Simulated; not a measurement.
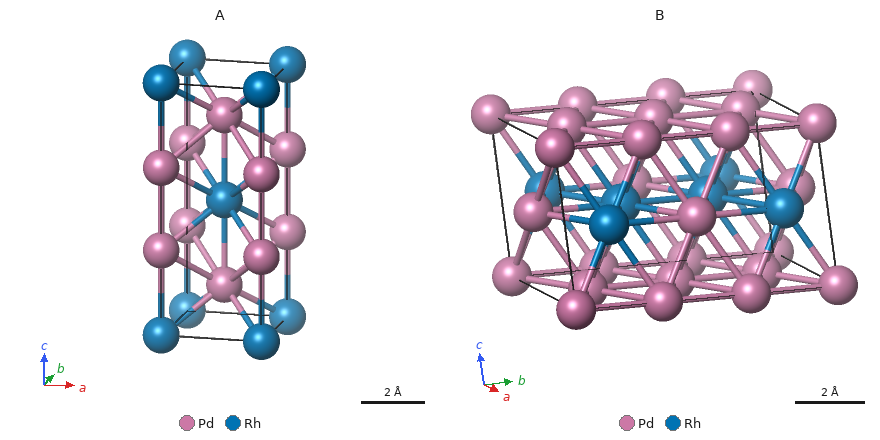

Two structures of Pd2Rh, each relaxed to rest (conventional cells in solid outline, small ones repeated, not to one scale). Method: DFT PBE, scalar-relativistic, plane waves, PAW, without spin polarisation.

What are the two structures?

Answer. A: 6 atoms a cell on a body-centred tetragonal lattice, I4/mmm. B: 12 atoms a cell on a base-centred monoclinic lattice, C2/m.

Which structure wins energetically, and by what margin?

Answer. B is lower, by 89 meV/atom at this level of theory (energies at zero smearing). Volumes: A 15.1, B 14.9 Å³/atom.

One or both may be structure types tried for this composition rather than known phases.

Cost: of two timed runs behind this (PBE cell relaxation; inputs of 3 to 6 atoms), the shorter needed 4.1 min of wall time and the longer 4.4 min, on one thread of Arm Neoverse V1. The hosts were shared, and the program was a development build.
